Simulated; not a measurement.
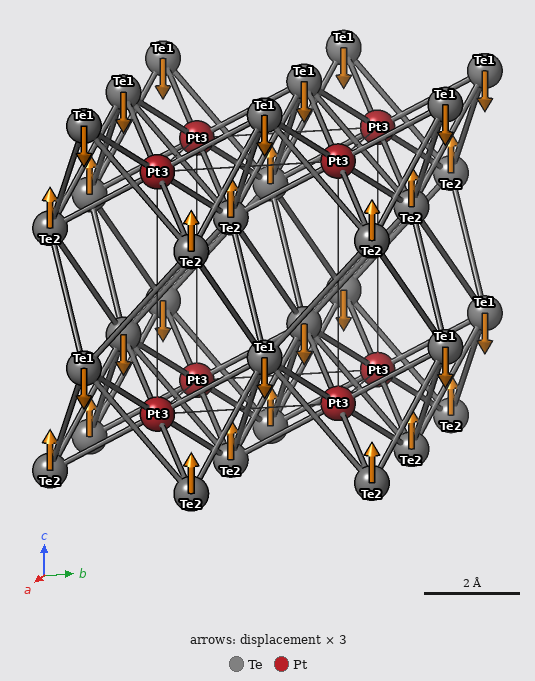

A symmetric starting cell of Te₂Pt. The orange arrows show how the atoms are displaced (without the part that the change of the cell carries along), magnified 3 times. Besides, the cell is strained by −1.5 % along c and −4.5 % across it (volume −10.2 %). Style: ball-and-stick. Shown: the cell of the calculation, slightly off an axis.

Level of theory: DFT PBE, scalar-relativistic, plane waves, PAW. (plane-wave cutoff 420 eV; k-point mesh 12 × 12 × 8; occupations gaussian; smearing width 0.1 eV; no spin polarisation)

Question: Describe the displacements and the computed response.

Answer: The Te atoms are displaced by 0.30 Å relative to the cell: Te2 0.30 Å along +c. No relaxation follows. The starting cell wasn't computed here and needn't be at equilibrium, so pressure and forces aren't due to the change alone. The pressure is 60.9 GPa (not all of it need come from the change, since the unchanged cell can be under pressure at this level too). The principal stresses (compression positive) are 41.6 GPa along c and 70.5 GPa across it. The largest forces, 8.5 eV/Å, act on Te1 and Te2; on Te1 it points along +c. The forces point straight back along the displacements (cosine −1.00). Near-neighbour distances before and after: Te–Te 3.489 → 2.960 to 3.867 Å, Pt–Te 2.661 → 2.423 Å. The space group stays P-3m1 (No. 164).

Time and hardware: the PBE single point behind this (3 atoms in its input) took 4.1 s of wall time on one thread (processor not recorded). The program was a development build.
